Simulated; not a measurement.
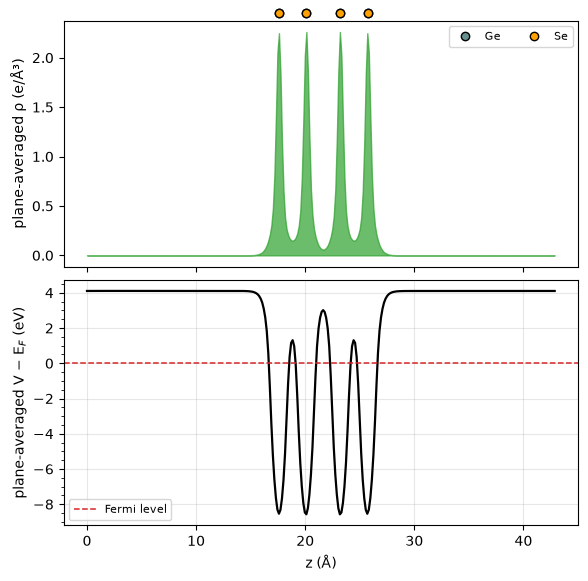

*GeSe (slab). Plane average of the electrostatic potential (local pseudopotential plus Hartree) felt by an electron and of the valence electron density across the slab. Circles mark the heights of the atoms.*

Level of theory: DFT PBE+D3(BJ), scalar-relativistic, plane waves, PAW.

Core electrons are frozen (PAW), and the valence fields are smoothed inside the atomic spheres.

```yaml
crystal:
  lattice:
    - [3.96270, 0.00000, 0.00000]
    - [0.00000, 4.23370, 0.00000]
    - [0.00000, 0.00000, 43.00277]
  atoms:
    - { symbol: Ge, position: [0.75000, 0.59897, 0.40531] }
    - { symbol: Se, position: [0.25000, 0.01455, 0.40521] }
    - { symbol: Se, position: [0.75000, 0.51896, 0.46367] }
    - { symbol: Ge, position: [0.25000, 0.10321, 0.46400] }
    - { symbol: Ge, position: [0.75000, 0.09897, 0.53599] }
    - { symbol: Se, position: [0.25000, 0.51511, 0.53634] }
    - { symbol: Se, position: [0.75000, 0.01073, 0.59477] }
    - { symbol: Ge, position: [0.25000, 0.59521, 0.59470] }
```

**How far above the Fermi level of the calculation is the vacuum level?**

4.1 eV. The slab has a gap, so the Fermi level lies inside it and this isn't a work function in the metallic sense.

**What are the slab's thickness and the vacuum gap?**

The outermost nuclei are 8.2 Å apart, in 4 atomic planes; the empty part of the cell is 34.9 Å wide.

Time and hardware: the PBE+D3(BJ) relaxation behind this (8 atoms in its input) took 1.8 min on 4 threads of Intel Xeon 6975P-C (Granite Rapids), with a peak memory of 2.5 GiB. Command: `dft run input.yaml --threads 4 --pin off --max-ram 10240MiB --backend cpu --events-out ev --progress --plain --runs-dir out`. The host was shared, so the time is rough. The program was a development build.
